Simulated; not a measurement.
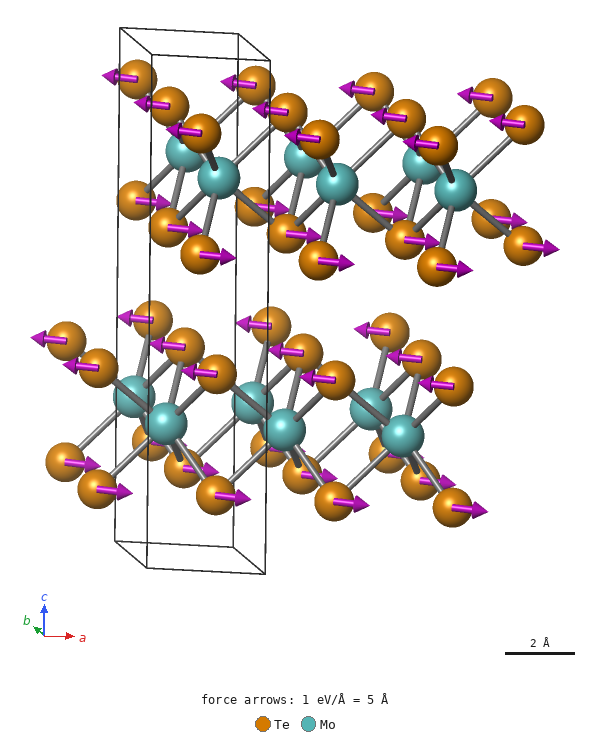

A changed version of crystalline Te$_{2}$Mo (built on the Te2Mo-type type), with the computed forces as purple arrows. Besides, the cell is strained by +1.0 % roughly along [3 0 1], −1.0 % roughly along [3 0 −1], none along the third axis (volume 0.0 %). Style: ball-and-stick. Shown: the cell of the calculation, repeated 3 × 2 × 1 with one cell outlined, slightly off an axis.

These are results of DFT PBE, scalar-relativistic, plane waves, PAW, not measurements. (plane-wave cutoff 420 eV; k-point mesh 10 × 10 × 2; occupations gaussian; smearing width 0.05 eV; collinear spin)

Describe the distortion and the response.

The atoms keep their fractional coordinates. No relaxation follows. Some distances before and after: Mo–Te 2.736 → 2.713 to 2.760 Å. The space group (tolerance 0.01 Å) goes from P6_3/mmc (No. 194) to C2/c (No. 15). It costs 2.7 meV per atom. The pressure goes from 0.0 to 0.1 GPa. The principal stresses (compression positive) are 1.6 GPa roughly along [3 0 −1], −1.5 GPa roughly along [3 0 1], none along the third axis. The largest forces, 0.22 eV/Å, act on 4 Te atoms of the calculation's cell. The gap on the k-mesh stays at 1.05 eV.

Limits of the set-up: layers or molecules are held without a dispersion correction, so any spacing between them is unreliable.

Wall times with 6 atoms in the input: PBE single point, 20 s; PBE cell relaxation, 89 s. They ran on 4 threads of Arm Neoverse V2. Launch command: `dft run input.yaml --threads 4 --pin off --max-ram 7168MiB --backend cpu --events-out ev --progress --plain --runs-dir out`. This isn't a like-for-like benchmark. The hosts were shared, and the program was a development build.
